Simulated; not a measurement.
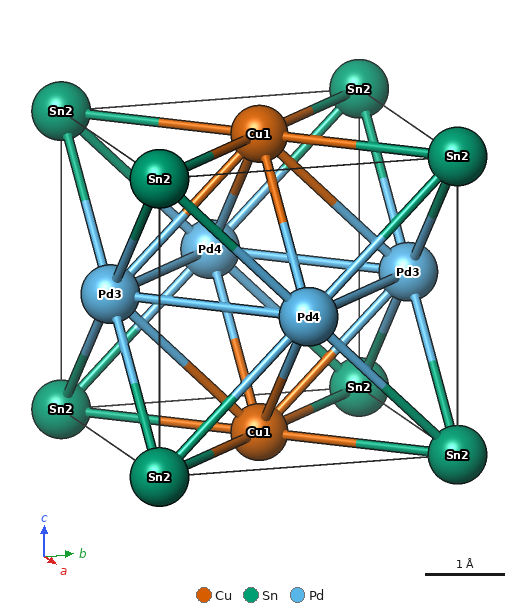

The starting point is a symmetric starting cell of CuSnPd2. The picture is a ball-and-stick view of the cell of the calculation, seen slightly off an axis.

The calculation used an electronic-structure code, DFT PBEsol, scalar-relativistic, plane waves, PAW. (plane-wave cutoff 420 eV; k-point mesh 10 × 10 × 12; occupations gaussian; smearing width 0.1 eV; no spin polarisation)

Change: The cell is strained by +9.3 % along c and +0.3 % across it (volume +10.1 %), the atoms keeping their fractional coordinates. No relaxation follows. The starting cell wasn't computed here and needn't be at equilibrium, so the pressure needn't be due to the change alone.

The input:
```yaml
crystal:
  lattice:
    - [4.0155446031, 0.0, 0.0]
    - [0.0, 4.0155446031, 0.0]
    - [0.0, 0.0, 4.2705038459]
  atoms:
    - { symbol: Cu, position: [0.5, 0.5, 0.0] }
    - { symbol: Sn, position: [0.0, 0.0, 0.0] }
    - { symbol: Pd, position: [0.5, 0.0, 0.5] }
    - { symbol: Pd, position: [0.0, 0.5, 0.5] }
basis:
  ecutwfc: 420
kpoints:
  mp_grid: { grid: [10, 10, 12] }
hamiltonian:
  xc: pbesol
scf:
  occupations: { method: gaussian, width: 0.1 }
output:
  forces: true
  stress: true
  eigenvalues: true
```

Run as
```bash
dft run input.yaml --threads 1 --pin off --max-ram 1331MiB --backend cpu --events-out ev --progress --plain --runs-dir out
```

Question: What is the effect?

Answer: Among the bonded contacts that change: Cu–Pd 2.796 → 2.931 Å, Pd–Sn 2.796 → 2.931 Å, Pd–Pd 2.830 → 2.839 Å, Cu–Sn 2.830 → 2.839 Å. The space group stays P4/mmm (No. 123). The pressure is −15.0 GPa (not all of it need come from the change, since the unchanged cell can be under pressure at this level too). The principal stresses (compression positive) are −20.3 GPa along c and −12.4 GPa across it. All forces vanish by symmetry.

The changed structure in the same view:

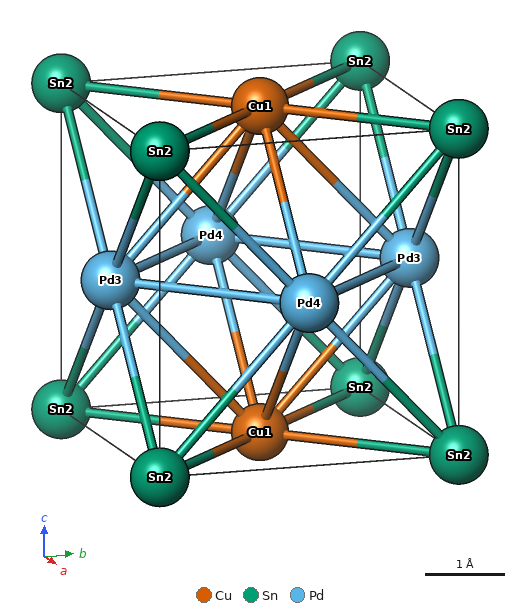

The PBEsol single point behind this (4 atoms in its input) took 37 s of wall time on one thread (processor not recorded). The program was a development build.
